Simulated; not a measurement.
**Run report: SiC, geometry relaxation (part 2 of 2)**

The same run, continued: SiC (P6₃mc, 12 atoms in the cell); DFT r2SCAN, scalar-relativistic, plane waves, PAW, no spin polarisation; cutoff 500 eV, 12×12×2 k-mesh, Gaussian smearing of 0.02 eV. The structure derives from a Materials Project entry. It belongs to a series of runs on one base structure; here: structure listed in a database for this formula (P6_3mc, No. 186).

Geometry of the input (Å; fractional positions):
```
3.0766  0.0000  0.0000
-1.5383  2.6644  0.0000
0.0000  0.0000  15.0981
Si 0.3333  0.6667  0.8330
Si 0.6667  0.3333  0.3330
Si 0.6667  0.3333  0.6665
Si 0.3333  0.6667  0.1665
Si 0.0000  0.0000  0.4997
Si 0.0000  0.0000  0.9997
C  0.0000  0.0000  0.8744
C  0.0000  0.0000  0.3744
C  0.3333  0.6667  0.7080
C  0.6667  0.3333  0.2080
C  0.6667  0.3333  0.5415
C  0.3333  0.6667  0.0415
```

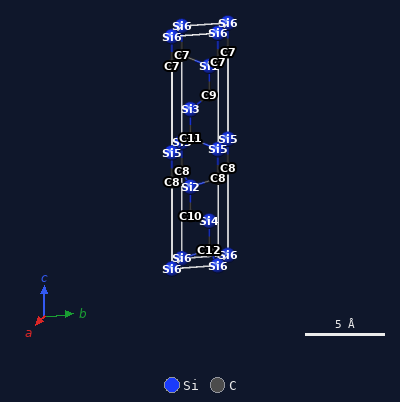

**Figure 1.** The geometry at step 2 of the log (ball-and-stick view of the cell of the calculation, seen slightly off an axis; atoms are numbered from 1 in the order of the input).

Log, continued:
```
SCF iter   1: F=—  HF=-5348.006212 eV  |F-HF|=—  |Δ(HF+E_count)|=         —  Δρ=3.04e-6  dr2=4.36e-9  dr2_τ=1.25e-9  ethr=9.83e-8  ⟨swp⟩=3.8  Hψ=11396  notcnv=0
eigensolver tolerance schedule: the retry pair's looser diagonalisation over-reported the residual by 10823.55 of it (diagonalisation noise at 0.52 of the residual, at the tolerance the schedule requests for it); recorded, not acted on — ethr = c·dr2/N_el stays at c = 1.0e-1
preconditioner: auto → none  [insulator: Δε(μ)=2.388 eV  Ē_g=12.791 eV  σ=0.020 eV  W_gap=1.00  n_scr=10 (ndim 8)  ℏωp=23.1 eV  f_vac=0.000  D(μ)=0.00/eV (n_scr^D=0)  ε∞_Penn≈4.3]
SCF iter   2: F=—  HF=-5348.006170 eV  |F-HF|=—  |Δ(HF+E_count)|=   4.18e-5  Δρ=1.14e-6  dr2=7.44e-10  dr2_τ=1.21e-10  ethr=9.08e-12  ⟨swp⟩=3.1  Hψ=3035  notcnv=0
SCF iter   3: F=—  HF=-5348.006170 eV  |F-HF|=—  |Δ(HF+E_count)|=  7.99e-10  Δρ=6.13e-7  dr2=1.87e-10  dr2_τ=4.13e-11  ethr=1.55e-12  ⟨swp⟩=2.3  Hψ=2169  notcnv=0
SCF iter   4: F=—  HF=-5348.006170 eV  |F-HF|=—  |Δ(HF+E_count)|=  3.43e-10  Δρ=3.37e-7  dr2=1.48e-10  dr2_τ=1.33e-11  ethr=1.00e-12  ⟨swp⟩=8.2  Hψ=6404  notcnv=0
SCF iter   5: F=-5348.006170 eV  HF=-5348.006170 eV  |F-HF|=3.64e-12  |Δ(HF+E_count)|=  4.27e-11  Δρ=1.16e-7  dr2=8.69e-12  dr2_τ=1.24e-12  ethr=1.00e-12  ⟨swp⟩=6.0  Hψ=5643  notcnv=0
SCF 4 converged in 5 iterations: F = -5348.006170 eV  dr2 = 8.69e-12
relax step   4: F+E_penalty+E_count = -5348.00617040 eV  Δ(F+E_penalty+E_count) = -2.595e-5 eV  max|allowed force component| = 9.623e-4 eV/Å  Δτ_max = 0.0000 Å  P = +0.000 GPa  Ω = 123.987 Å³  stress off target by 4.27e-3 GPa  SCF on the basis re-selected at this cell (its energy is not comparable with the rows above)  (5 SCF iters)
basis re-selected at this cell: Δ(F+E_penalty+E_count) = -2.595e-5 eV, ΔP = -0.000 GPa vs the last step (what re-selecting the basis moved, of the pressure what is left beyond the Pulay correction that the steps carried, after the strain that the cell walked since its last selection, with what the two solves' SCF thresholds leave and, on support functions, any second-order correction that the steps lacked; it is no measure of the basis error at this ecutwfc). This SCF's stress stands 4.27e-3 GPa from its target on what of the cell is left free (relax.cell.stress_tol is 5.00e-2 GPa) and its largest allowed force component is 9.62e-4 eV/Å (relax.f_tol is 1.00e-2 eV/Å): within both
SCF converged after 5 iterations
Free energy (F): -5348.006170 eV
Harris-Foulkes:  -5348.006170 eV  (|F-HF|=3.64e-12)
Internal energy: -5348.006170 eV  (E = F + TS)
E sigma→0 (E₀):  -5348.006170 eV
Fermi energy:    10.620020 eV
--- Per-component energies (eV) ---
  E_band       = 153.429177
  E_kinetic    = 816.322379
  E_local      = -622.911660  (includes V_loc(G=0)·N_el)
  E_nonlocal   = 302.181687
  E_hartree    = 195.595600
  E_xc         = -608.214957
  E_vxc        = -711.932672  (∫ρ·V_xc dr)
  E_paw        = -3721.741451  (= ΣΔE_a)
  E_vpaw       = -54.842479  (= ΣTr[D̂ρ^β])
  E_aug_tail   = 0.000049  (compensation charges beyond the density's cutoff)
  E_vtau       = 33.420703  (kinetic-family band-sum trace: ∫τ·v_τ [+ j·A + Jᵃ·Aᵃ] dr)
  E_ewald      = -1708.630576
  E_core_change = -0.607240  (= ΣΔE_core)
  E_smearing   = -0.000000  (= −TS)
  E_closure    = 0.000000  (closes the sum)
  Σ components = -5348.006170   (vs F -5348.006170, Δ=0.00e0)
--- Forces (eV/Å), atoms counted from 1 ---
  atom   1  Si     0.00000000    -0.00000000    -0.00026346
  atom   2  Si    -0.00000000     0.00000000    -0.00026346
  atom   3  Si     0.00000000    -0.00000000     0.00023973
  atom   4  Si    -0.00000000     0.00000000     0.00023973
  atom   5  Si     0.00000000    -0.00000000    -0.00095840
  atom   6  Si    -0.00000000     0.00000000    -0.00095840
  atom   7  C      0.00000000     0.00000000     0.00007703
  atom   8  C      0.00000000    -0.00000000     0.00007703
  atom   9  C     -0.00000000     0.00000000     0.00032986
  atom  10  C      0.00000000    -0.00000000     0.00032986
  atom  11  C     -0.00000000     0.00000000     0.00059867
  atom  12  C      0.00000000    -0.00000000     0.00059867
  max |Σ_I F_I| component: 4.69e-5 eV/Å
--- Stress (GPa, compression-positive) ---
        0.002266      -0.000000      -0.000000
       -0.000000       0.002266       0.000000
       -0.000000       0.000000      -0.004268
  P = ⅓ Tr σ = 0.0001 GPa (0.001 kbar)
--- Band table (eV; the first three rows and the last of 38) ---
  k-point 0: bands = ["-6.8199", "-6.2792", "-6.2426", "-4.7047", "-4.6732", "-3.1896", "0.5449", "2.9250", "2.9690", "6.8950", "6.9258", "8.2231", "8.2231", "8.4199", "8.4199", "8.5338", "8.5338", "9.0251", "9.0251", "9.1107", "9.1107", "9.3901", "9.4261", "9.4261", "15.1685", "15.3460", "15.7529", "16.2702", "16.3109", "16.6885", "16.8721", "16.8721", "17.1182", "17.1182", "17.3484", "17.4195"]
  k-point 1: bands = ["-6.6792", "-6.6792", "-5.5825", "-5.5825", "-3.7208", "-3.7208", "1.3056", "1.3056", "4.9035", "4.9035", "8.2853", "8.2853", "8.2853", "8.2853", "8.6303", "8.6303", "8.7580", "8.7580", "8.7580", "8.7580", "9.3260", "9.3260", "9.3260", "9.3260", "15.2378", "15.2378", "15.9906", "15.9906", "16.6901", "16.6901", "16.9698", "16.9698", "16.9698", "16.9698", "17.3799", "17.3799"]
  k-point 2: bands = ["-6.6948", "-6.1561", "-6.1190", "-4.5882", "-4.5566", "-3.0855", "0.6597", "3.0049", "3.0491", "6.8379", "6.8776", "7.5223", "7.8064", "7.9099", "7.9760", "8.2296", "8.3156", "8.5647", "8.6503", "8.9273", "8.9616", "8.9941", "9.3095", "9.3756", "15.4730", "15.6816", "15.9136", "16.3719", "16.5018", "16.6216", "16.7618", "16.9630", "17.1661", "17.2209", "17.3047", "17.3852"]
  k-point 37: bands = ["-2.1966", "-2.1966", "-2.0718", "-2.0718", "-2.0355", "-2.0355", "1.7237", "1.7237", "1.8892", "1.8892", "2.2900", "2.2900", "3.4349", "3.4349", "3.9898", "3.9898", "4.4214", "4.4214", "6.2590", "6.2590", "6.6882", "6.6882", "7.0781", "7.0781", "13.5322", "13.5322", "14.2478", "14.2478", "15.4266", "15.4266", "17.4130", "17.4130", "18.6994", "18.6994", "19.4590", "19.4590"]
--- Relaxed structure (3 steps of the walk, 3 accepted, 1 SCFs on fresh bases) ---
  F+E_penalty+E_count = -5348.00617040 eV   max|allowed force component| = 9.623e-4 eV/Å   (the final SCF, on the basis selected at the relaxed cell)
  cell:  # Å, volume = 123.9871 Å³
    - [3.078470285592118, 0.0, 5.376626589945978e-19]
    - [-1.539235142796059, 2.6660334721183103, -2.688313294972992e-19]
    - [2.6385037787322786e-18, -3.111913855888375e-33, 15.10691485352911]
  atoms:
    - { symbol: Si, position: [0.33333333333333337, 0.6666666666666667, 0.8329860530722037] }
    - { symbol: Si, position: [0.6666666666666667, 0.33333333333333337, 0.3329860530722037] }
    - { symbol: Si, position: [0.6666666666666667, 0.33333333333333337, 0.6665012663884315] }
    - { symbol: Si, position: [0.33333333333333337, 0.6666666666666667, 0.16650126638843152] }
    - { symbol: Si, position: [-5.498294906567264e-21, -3.16639466398306e-33, 0.49972185112699324] }
    - { symbol: Si, position: [-5.498294906564231e-21, 3.001750172894531e-33, 0.9997218511269933] }
    - { symbol: C, position: [4.623538403556202e-22, -2.1062447701447237e-33, 0.8743670464695894] }
    - { symbol: C, position: [4.623538403575943e-22, 2.1343548052086186e-33, 0.37436704646958946] }
    - { symbol: C, position: [0.33333333333333337, 0.6666666666666667, 0.7079969692485103] }
    - { symbol: C, position: [0.6666666666666667, 0.33333333333333337, 0.20799696924851047] }
    - { symbol: C, position: [0.6666666666666667, 0.33333333333333337, 0.5415278136942715] }
    - { symbol: C, position: [0.33333333333333337, 0.6666666666666667, 0.041527813694271595] }
```

Trajectory as extended XYZ (Å, eV, eV/Å), 4 frames, from step=1 to step=4:
```
12
Lattice="3.0766 0.0000 0.0000 -1.5383 2.6644 0.0000 0.0000 0.0000 15.0981" Properties=species:S:1:pos:R:3:forces:R:3 step=1 energy=-5348.00589 pressure_GPa=0.41
Si    0.0000    1.7763   12.5765    0.0000   0.0000   0.0005
Si    1.5383    0.8881    5.0275    0.0000   0.0000   0.0005
Si    1.5383    0.8881   10.0629    0.0000   0.0000   0.0002
Si    0.0000    1.7763    2.5138    0.0000   0.0000   0.0002
Si    0.0000    0.0000    7.5450    0.0000   0.0000  -0.0065
Si    0.0000    0.0000   15.0940    0.0000   0.0000  -0.0065
C     0.0000    0.0000   13.2013    0.0000   0.0000   0.0017
C     0.0000    0.0000    5.6522    0.0000   0.0000   0.0017
C     0.0000    1.7763   10.6894    0.0000   0.0000  -0.0003
C     1.5383    0.8881    3.1404    0.0000   0.0000  -0.0003
C     1.5383    0.8881    8.1759    0.0000   0.0000   0.0045
C     0.0000    1.7763    0.6269    0.0000   0.0000   0.0045
12
Lattice="3.0776 0.0000 0.0000 -1.5388 2.6653 0.0000 0.0000 0.0000 15.1029" Properties=species:S:1:pos:R:3:forces:R:3 step=2 energy=-5348.00610 pressure_GPa=0.18
Si    0.0000    1.7769   12.5805    0.0000   0.0000  -0.0008
Si    1.5388    0.8884    5.0291    0.0000   0.0000  -0.0008
Si    1.5388    0.8884   10.0661    0.0000   0.0000  -0.0013
Si    0.0000    1.7769    2.5147    0.0000   0.0000  -0.0013
Si    0.0000    0.0000    7.5473    0.0000   0.0000  -0.0021
Si    0.0000    0.0000   15.0987    0.0000   0.0000  -0.0021
C     0.0000    0.0000   13.2054    0.0000   0.0000   0.0019
C     0.0000    0.0000    5.6540    0.0000   0.0000   0.0019
C     0.0000    1.7769   10.6928    0.0000   0.0000   0.0006
C     1.5388    0.8884    3.1414    0.0000   0.0000   0.0006
C     1.5388    0.8884    8.1786    0.0000   0.0000   0.0018
C     0.0000    1.7769    0.6272    0.0000   0.0000   0.0018
12
Lattice="3.0785 0.0000 0.0000 -1.5392 2.6660 0.0000 0.0000 0.0000 15.1069" Properties=species:S:1:pos:R:3:forces:R:3 step=3 energy=-5348.00614 pressure_GPa=0.00
Si    0.0000    1.7774   12.5838    0.0000   0.0000  -0.0003
Si    1.5392    0.8887    5.0304    0.0000   0.0000  -0.0003
Si    1.5392    0.8887   10.0688    0.0000   0.0000   0.0002
Si    0.0000    1.7774    2.5153    0.0000   0.0000   0.0002
Si    0.0000    0.0000    7.5493    0.0000   0.0000  -0.0010
Si    0.0000    0.0000   15.1027    0.0000   0.0000  -0.0010
C     0.0000    0.0000   13.2090    0.0000   0.0000   0.0001
C     0.0000    0.0000    5.6555    0.0000   0.0000   0.0001
C     0.0000    1.7774   10.6957    0.0000   0.0000   0.0003
C     1.5392    0.8887    3.1422    0.0000   0.0000   0.0003
C     1.5392    0.8887    8.1808    0.0000   0.0000   0.0006
C     0.0000    1.7774    0.6274    0.0000   0.0000   0.0006
12
Lattice="3.0785 0.0000 0.0000 -1.5392 2.6660 0.0000 0.0000 0.0000 15.1069" Properties=species:S:1:pos:R:3:forces:R:3 step=4 energy=-5348.00617 pressure_GPa=0.00
Si    0.0000    1.7774   12.5838    0.0000   0.0000  -0.0003
Si    1.5392    0.8887    5.0304    0.0000   0.0000  -0.0003
Si    1.5392    0.8887   10.0688    0.0000   0.0000   0.0002
Si    0.0000    1.7774    2.5153    0.0000   0.0000   0.0002
Si    0.0000    0.0000    7.5493    0.0000   0.0000  -0.0010
Si    0.0000    0.0000   15.1027    0.0000   0.0000  -0.0010
C     0.0000    0.0000   13.2090    0.0000   0.0000   0.0001
C     0.0000    0.0000    5.6555    0.0000   0.0000   0.0001
C     0.0000    1.7774   10.6957    0.0000   0.0000   0.0003
C     1.5392    0.8887    3.1422    0.0000   0.0000   0.0003
C     1.5392    0.8887    8.1808    0.0000   0.0000   0.0006
C     0.0000    1.7774    0.6274    0.0000   0.0000   0.0006
```

Summary:

- outcome: converged
- space group (tolerance 0.01 Å): P6₃mc (186)
- electrons treated: 48
- free energy: −5348.0062 eV
- Fermi energy: 10.620 eV
- gap on the k-point mesh: 2.39 eV
- pressure: 0.00 GPa
- final volume: 123.99 Å³
- largest force (length of the vector) at the end: 0.001 eV/Å
- final cell: a = 3.078 Å, b = 3.078 Å, c = 15.107 Å, α = 90.00°, β = 90.00°, γ = 120.00°
- hardware: 1 thread of Arm Neoverse V2, 24 GiB of memory available, shared host
- wall time: 2.1 min
- peak memory: 0.67 GiB
